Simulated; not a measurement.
```
Al Ni Ga P
1.0
     0.00000   -7.79215    5.50200
     0.00000    7.79215    5.50200
    -7.79215    0.00000   -5.50200
Al Ni Ga P
8 1 7 16
Direct
  0.49977 0.24766 0.24828
  0.25343 0.50396 0.25329
  0.74699 0.00063 0.25020
  0.00129 0.75225 0.25131
  0.75014 0.49601 0.74869
  0.99912 0.25074 0.75064
  0.50066 0.74921 0.74759
  0.25033 0.99930 0.74555
  0.50019 0.99993 0.49943
  0.24914 0.24622 0.49873
  0.74712 0.74960 0.50008
  0.00014 0.49990 0.49940
  0.75107 0.25016 0.99659
  0.00023 0.99998 0.99946
  0.50019 0.49995 0.99945
  0.25326 0.75367 0.00221
  0.25100 0.00054 0.99759
  0.00261 0.25258 0.00127
  0.50075 0.75106 0.99935
  0.75135 0.50056 0.99952
  0.49960 0.23630 0.49741
  0.73862 0.00143 0.50150
  0.25137 0.49959 0.49994
  0.99930 0.75059 0.49894
  0.74901 0.24930 0.24784
  0.49965 0.49931 0.24999
  0.99773 0.99933 0.24958
  0.26175 0.76359 0.26246
  0.00115 0.50039 0.75100
  0.24904 0.24887 0.74888
  0.74944 0.74736 0.74926
  0.50077 0.99847 0.73639
```

Spin-polarised.

Method: DFT PBE, scalar-relativistic, plane waves, PAW.

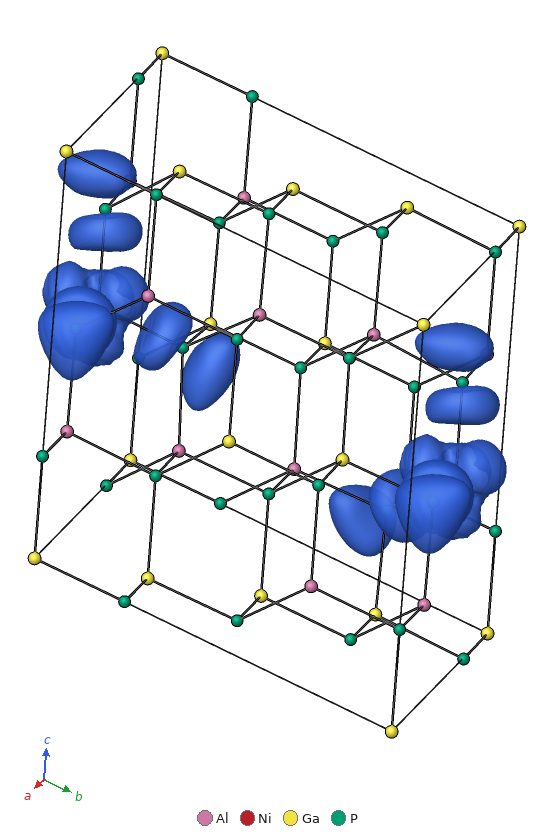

Al8Ga7NiP16 (cell charge +1, with a compensating background) (cell with a defect). Isosurface of the magnetisation density (up minus down) at +0.015 e/Å³ (blue), seen slightly off an axis. Sticks mark near contacts.

Core electrons are frozen (PAW), and the valence fields are smoothed inside the atomic spheres.

Where is the spin, and how is it ordered?

The spin density sits on Ni: +0.8 μB in one cell of 32 atoms, with smaller moments on other sites: P (up to +0.08 μB): with much of the spin spread outside that site. The cell of the calculation (32 atoms) carries 2.0 μB of net spin moment.

Time and hardware: the PBE relaxation behind this (32 atoms in its input) needed 87 s of wall time on 4 threads of Arm Neoverse V2, with a peak memory of 2.2 GiB. Command: `dft run input.yaml --threads 4 --pin off --max-ram 10240MiB --backend cpu --events-out ev --progress --plain --runs-dir out`. The host was shared, and the program was a development build.
